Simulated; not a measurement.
System: NiBi, space group P6_3/mmc (No. 194).

Structure:
```cif
data_structure
_symmetry_space_group_name_H-M 'P 1'
_symmetry_Int_Tables_number 1
_cell_length_a 4.1179
_cell_length_b 4.1179
_cell_length_c 5.2438
_cell_angle_alpha 90.000
_cell_angle_beta 90.000
_cell_angle_gamma 120.000
_cell_volume 77.01
loop_
_atom_site_label
_atom_site_type_symbol
_atom_site_fract_x
_atom_site_fract_y
_atom_site_fract_z
_atom_site_occupancy
Bi1 Bi 0.66667 0.33333 0.75000 1
Bi2 Bi 0.33333 0.66667 0.25000 1
Ni1 Ni 0.00000 0.00000 0.00000 1
Ni2 Ni 0.00000 0.00000 0.50000 1
```

How it was computed, with an electronic-structure code: all-electron LAPW DFT, collinear spins; energies at scaled volumes of the given cell, shape and fractions fixed, counted from the fit's minimum, third-order Birch-Murnaghan fit. Level: PBEsol, collinear spin, no spin-orbit coupling.

k mesh 8×8×5; occupations Fermi–Dirac; smearing width 0.05 eV; potentials all electron LAPW, scalar relativistic; program settings basis error eV/atom 0.001.

Describe the result: the energy and pressure against volume. The volume takes the values 18.10, 18.48, 18.87, 19.25, 19.64, 20.02, 20.41 Å³/atom.

A third-order Birch–Murnaghan fit gives V0 = 18.85 Å³/atom, B0 = 106 GPa and B′ = 5.1. The energy is 10.74 meV/atom at volume 18.10 Å³/atom and 36.28 meV/atom at 20.41 Å³/atom; the lowest computed point is at volume 18.87 Å³/atom (0.01 meV/atom). The pressure falls from 4.79 GPa at volume 18.10 Å³/atom to −6.89 GPa at 20.41 Å³/atom, and changes sign near 18.85 Å³/atom.

| volume (Å³/atom) | energy (meV/atom) | pressure (GPa) |
| --- | --- | --- |
| 18.10 | 10.74 | 4.79 |
| 18.48 | 2.43 | 2.18 |
| 18.87 | 0.01 | −0.11 |
| 19.25 | 2.76 | −2.13 |
| 19.64 | 10.06 | −3.91 |
| 20.02 | 21.38 | −5.48 |
| 20.41 | 36.28 | −6.89 |

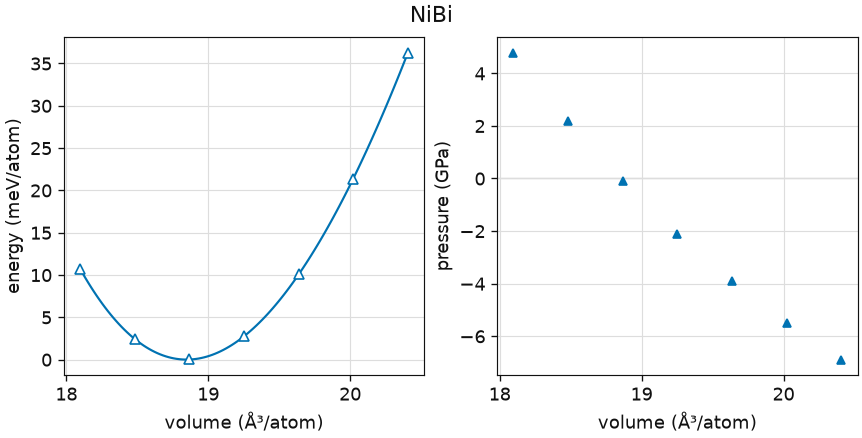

Keep in mind: spin-orbit coupling left out, heavy elements; the program warns: seeded moment not kept; the atomic fractions, and in a volume scan the shape, are frozen while scaling, which makes layered, chain and framework solids too stiff.

Run time: the PBEsol equation of state behind this (4 atoms in its input) took 3.2 min of wall time on 4 threads of Arm Neoverse V2. The host was shared, and the program was a development build.
